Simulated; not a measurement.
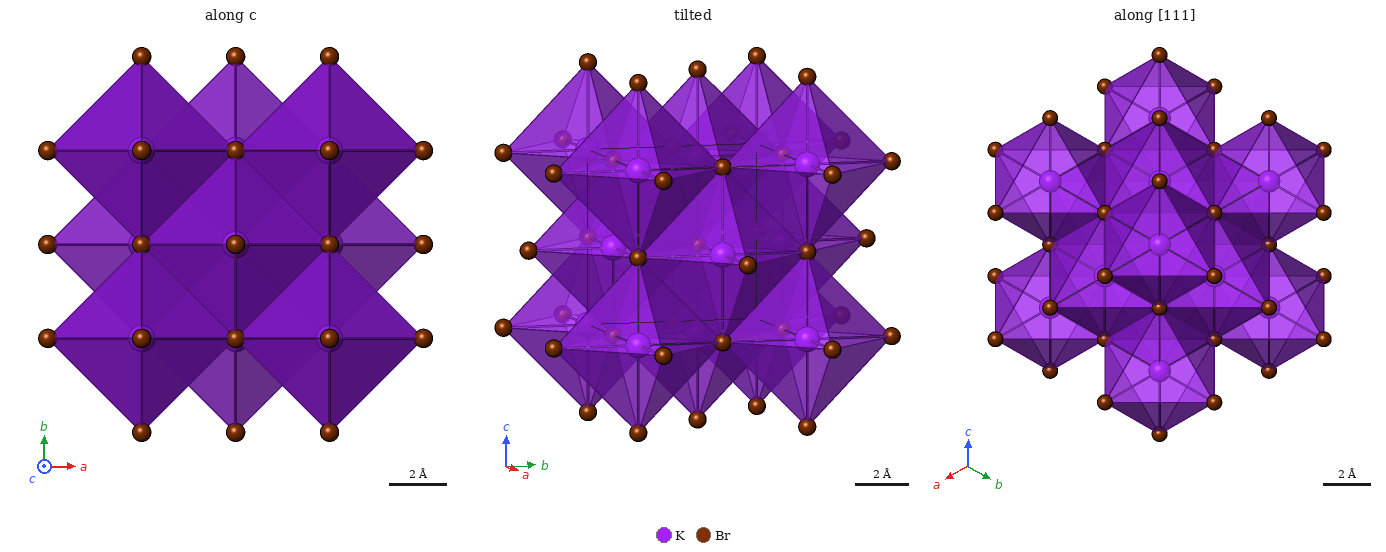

View along the c axis, slightly off an axis and along [111], drawn as a polyhedral model. The parallelepiped is the conventional unit cell. Some atoms of the next cells are drawn as well.

It has the composition KBr. Space group Fm-3m (No. 225), lattice face-centred cubic. The prototype is rock salt (NaCl type). The cell holds 8 atoms (4 K, 4 Br), Z = 4. The polyhedra are KBr6 octahedra; they share corners and edges. Each K has six Br in an octahedral arrangement at about 3.3 Å. The neighbours of Br are six K in an octahedral arrangement at about 3.3 Å. The bonds build a three-dimensional framework.

The cell started as a structure as deposited in the Crystallography Open Database. The final geometry of a relaxation with the program, DFT, HSE06, plane waves, PAW is shown.

The HSE06 relaxation behind this (2 atoms in its input) took 27 s of wall time on 2 threads of Arm Neoverse V1. The host was shared with other jobs. The program was a development build.
